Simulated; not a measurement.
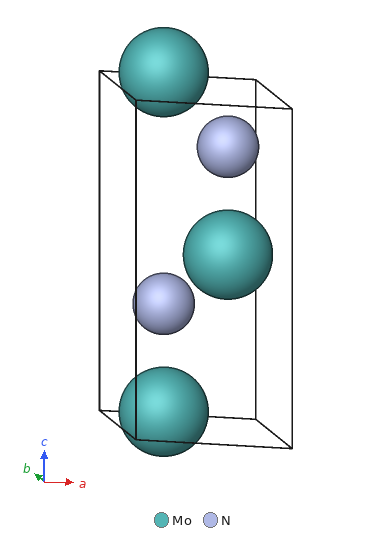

The crystal in a spheres-only representation, seen slightly off an axis. The edges of the conventional unit cell are marked.

The lattice constants are a = 2.93 Å, b = 2.93 Å, c = 6.20 Å, α = 90.00°, β = 90.00°, γ = 120.00°.

> Find the formula by counting the atoms in the cell.

MoN. The cell holds 2 Mo, 2 N, counting shared atoms by their share.

> What is the Hermann-Mauguin symbol of the space group?

P6_3mc (No. 186), with Mo on 2b and N on 2b.

The structure was taken from a structure as deposited in the Crystallography Open Database, with elements exchanged, so it need not be a known form of the compound. Relaxation method: DFT PBEsol, scalar-relativistic, plane waves, PAW.

Run time: the PBEsol cell relaxation behind this (4 atoms in its input) took 58 s (wall time) on one thread of Intel Xeon 6975P-C (Granite Rapids), with a peak memory of 0.54 GiB. The host was shared, and the program was a development build.
